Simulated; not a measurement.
Read the following structure.

```
Ti Ga O
1.0
    -4.82909   -1.54163   -5.71515
    -6.22706    4.62490   -0.00623
     1.39797    6.16653   -5.70892
Ti Ga O
1 15 24
Direct
  0.00000 0.00000 0.00000
  0.25716 0.74658 0.75023
  0.50406 0.49970 0.50064
  0.75265 0.24968 0.25459
  0.95264 0.41730 0.42567
  0.20155 0.16687 0.17729
  0.45306 0.91519 0.92481
  0.70287 0.66644 0.67507
  0.81524 0.04920 0.66608
  0.06811 0.79855 0.41820
  0.31824 0.54801 0.16804
  0.56406 0.29959 0.91702
  0.13919 0.36937 0.75706
  0.38820 0.11784 0.50876
  0.63438 0.86680 0.26066
  0.88843 0.61466 0.00866
  0.85259 0.82442 0.09519
  0.10364 0.57516 0.84455
  0.35438 0.32501 0.59415
  0.60266 0.07467 0.34394
  0.10191 0.59266 0.33094
  0.35172 0.34062 0.08284
  0.60301 0.08989 0.83314
  0.85275 0.84062 0.58212
  0.76425 0.26936 0.49020
  0.01276 0.02038 0.24228
  0.26723 0.76553 0.98786
  0.51582 0.51786 0.73905
  0.18931 0.14857 0.93583
  0.44078 0.89823 0.68699
  0.69141 0.64765 0.43659
  0.94127 0.39737 0.18655
  0.42422 0.93289 0.15590
  0.67654 0.68198 0.90673
  0.92578 0.43210 0.65714
  0.17500 0.18302 0.40791
  0.53055 0.48450 0.26934
  0.77749 0.23191 0.02090
  0.02835 0.98100 0.77044
  0.28128 0.73380 0.51886
```

### Describe what this structure looks like.

The solid is TiGa₁₅O₂₄. Apart from translations it has no symmetry (space group P1). Counting shared atoms by their share gives 1 Ti, 15 Ga, 24 O, or 40 atoms. Each Ti atom is coordinated by six O in a distorted octahedral arrangement at 1.96 to 2.15 Å. The bonds build a three-dimensional framework.

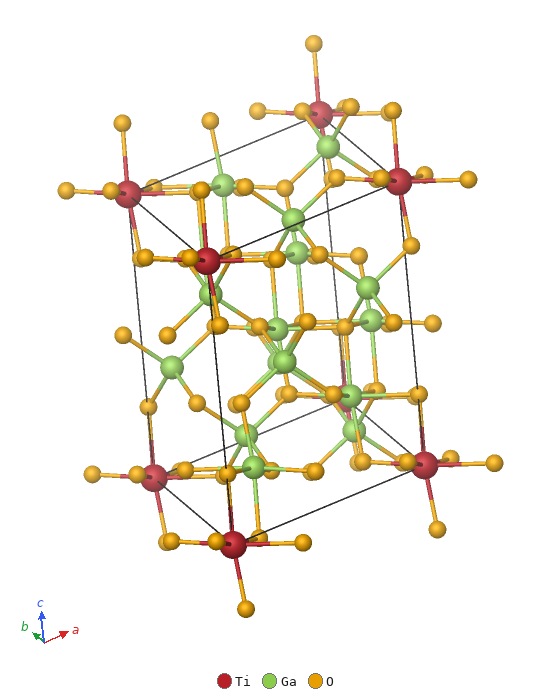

Ball-and-stick drawing of the structure, looking slightly off an axis. One simulation cell is framed, with atoms on its boundary repeated. A few atoms beyond the faces are included. Colours: titanium red, gallium green, oxygen orange.

The structure comes from a structure listed in the Materials Project, repeated into a supercell with a point defect put in. The atoms were relaxed in a fixed cell with the program, DFT PBE, scalar-relativistic, plane waves, PAW.

The PBE relaxation behind this (40 atoms in its input) needed 3.1 min of wall time on 8 threads of Arm Neoverse V1, with a peak memory of 3.6 GiB. The command was `dft run input.yaml --threads 8 --pin off --max-ram 16384MiB --backend cpu --events-out ev --progress --plain --runs-dir out`. The host was shared, so the time is rough. The program was a development build.
